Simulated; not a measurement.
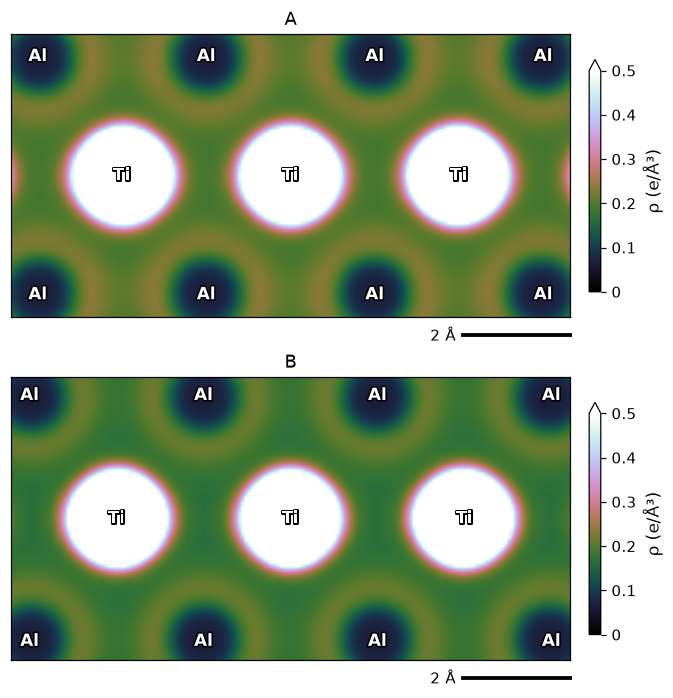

TiAl. The valence charge density (pseudo) of two cells that differ in size, on the (11̄0) plane of each (indices in the axes of the calculation cell), at one length scale and on one colour scale; one has 15.7 and the other 17.3 Å³ an atom.

Level of theory: DFT PBEsol, scalar-relativistic, plane waves, PAW.

The density is the valence pseudo-density of a PAW calculation; it isn't the true density close to the nuclei.

Which panel shows the smaller cell, and what does the compression change?

Answer. Panel A is the smaller cell, by 9 % in volume. From the larger cell to the smaller, the shortest Ti–Al contact goes from 2.82 to 2.73 Å, and the density at its midpoint from 0.18 to 0.2 e/Å³; the pressure goes from −9 to 0.0 GPa.

Run times: of two timed runs behind this (PBEsol single point; inputs of 2 atoms), the shorter needed 3.2 s of wall time and the longer 15 s, on one thread of Arm Neoverse V2. The hosts were shared with other jobs. The program was a development build.
